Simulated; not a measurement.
System: Ba.

```
Ba
1.0
     6.34466    3.17233   -3.17233
     3.17233    6.34466    3.17233
     6.34466   -3.17233    3.17233
Ba
6
Direct
  0.50000 0.00000 0.50000
  0.83333 0.33333 0.50000
  0.00000 0.00000 0.00000
  0.33333 0.33333 0.00000
  0.66667 0.66667 0.00000
  0.16667 0.66667 0.50000
```

Space group Fm-3m; a structure from a database of computed crystals, not necessarily the ambient phase.

These are results of DFT PBE, scalar-relativistic, plane waves, PAW, not measurements.

**What can the converged valence pseudo-density and electron localisation function tell about the bonding?**

Ba–Ba (4.49 Å): ρ at the midpoint is about 0.04 e/Å³; the ELF is about 0.15 at the midpoint: no localised pair shows between them.

**Does the calculation give a band gap?**

It has no gap at the Fermi level at this level of theory.

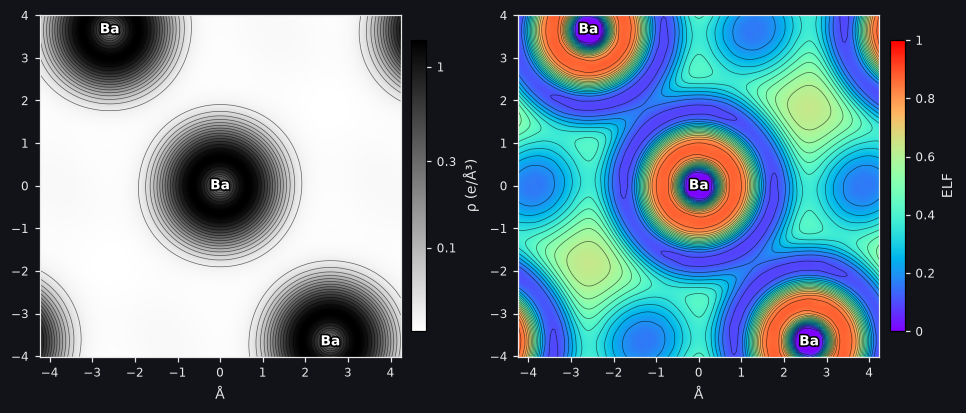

Computed valence pseudo-density and electron localisation function on the (010) plane of the calculation cell, in this order. 

Time and hardware: the PBE cell relaxation behind this (6 atoms in its input) took 72 s on one thread of Intel Xeon 6975P-C (Granite Rapids), with a peak memory of 1.1 GiB. The host was shared, and the program was a development build.
